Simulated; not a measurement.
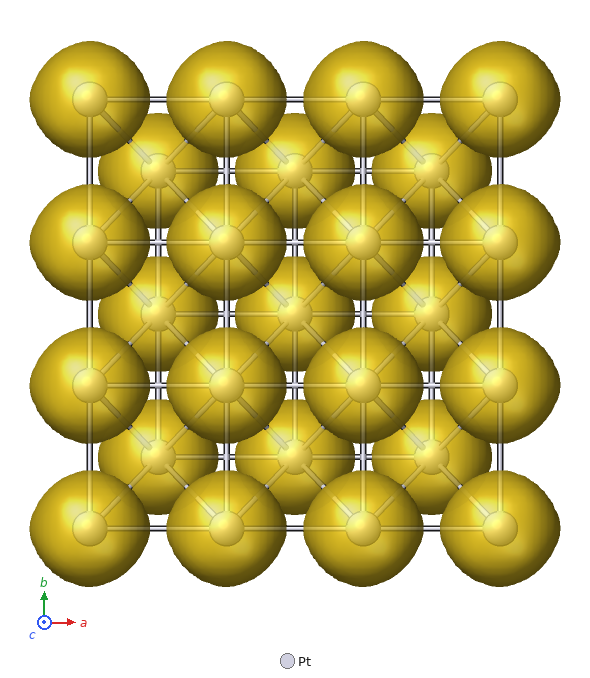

*Pt. Isosurface of the valence charge density (pseudo) at 0.5 e/Å³ (yellow), seen along the c axis. Sticks mark near contacts.*

Space group Immm; changed on purpose from its base cell (strain +0.0450 x Voigt [0, 0, 0, 0, 0, 1], atoms carried along); computed pressure about 12 GPa in this cell.

These are results of DFT PBE, scalar-relativistic, plane waves, PAW, not measurements.

In a PAW calculation such maps are meaningful between the atoms, not at the nuclei.

```
Pt
1.0
     1.91385   -1.91385    0.00000
     2.00195    2.00195    0.00000
     0.00000    0.00000    3.91580
Pt
2
Direct
  0.00000 0.00000 0.00000
  0.50000 0.50000 0.50000
```

**How is the density connected at this value?**

At this value the density breaks into separate islands; it holds about 85 % of the electrons treated as valence (semicore included). It bridges none of the near contacts. It is pinched off along the sampled Pt–Pt (2.71 Å), Pt–Pt (2.77 Å) and Pt–Pt (2.83 Å) contacts. On the grid the lowest density along these lines, outside the cores, is 0.43 e/Å³ (Pt–Pt, 2.71 Å), 0.38 e/Å³ (Pt–Pt, 2.77 Å) and 0.34 e/Å³ (Pt–Pt, 2.83 Å).

**Does the calculation give a band gap?**

It has no gap at the Fermi level in this calculation.

Run time: the PBE single point behind this took 38 s of wall time on one thread of Intel Xeon at 2.5 GHz (Skylake/Cascade Lake), with a peak memory of 0.5 GiB. Launch command: `dft run input.yaml --threads 1 --pin off --max-ram 2560MiB --backend cpu --events-out ev --progress --plain --runs-dir out`. The host was shared, so the time is rough. The program was a development build.
